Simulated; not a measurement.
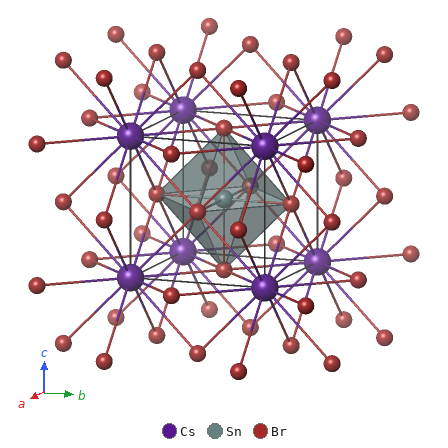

System: CsSnBr₃, space group Pm-3m (No. 221). The picture shows the conventional cell.

Structure:
```xyz
5
Lattice="5.8390 0.0000 0.0000 0.0000 5.8390 0.0000 0.0000 0.0000 5.8390" Properties=species:S:1:pos:R:3 pbc="T T T"
Cs    0.0000    0.0000    0.0000
Sn    2.9195    2.9195    2.9195
Br    2.9195    0.0000    2.9195
Br    2.9195    2.9195    0.0000
Br    0.0000    2.9195    2.9195
```

Calculation: volume and cell lengths of one structure relaxed by several density functionals; plane waves with PAW datasets, Γ-centred k mesh. All runs: no spin polarisation.

occupations Gaussian; smearing width 0.02 eV.

The space group named is that of the starting cell.

What does the calculation give for the volume by functional? The cases: PBE+D3(BJ); PBE; PBEsol.

PBEsol gives 38.33 Å³/atom, PBE+D3(BJ) 39.30 Å³/atom and PBE 40.98 Å³/atom.

| functional | volume (Å³/atom) | gap on the k mesh (eV) |
| --- | --- | --- |
| PBE+D3(BJ) | 39.30 | 0.434 |
| PBE | 40.98 | 0.649 |
| PBEsol | 38.33 | 0.218 |

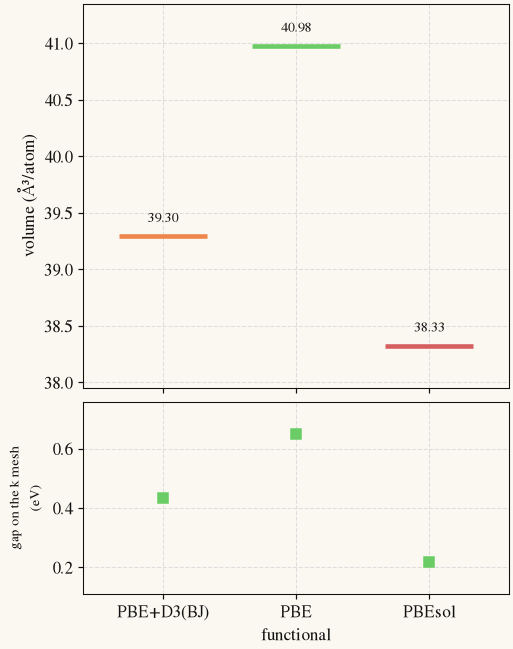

Limits of the calculation: a crossing between the sampled k points may be missed.

Time and hardware: 3 of the runs behind this (inputs of 5 atoms) needed 7.5 to 9.1 s of wall time each, on 1 to 4 threads of AMD EPYC 9R45 (Zen 5) or Intel Xeon Platinum 8259CL (Skylake/Cascade Lake). The hosts were shared, and the program was a development build.
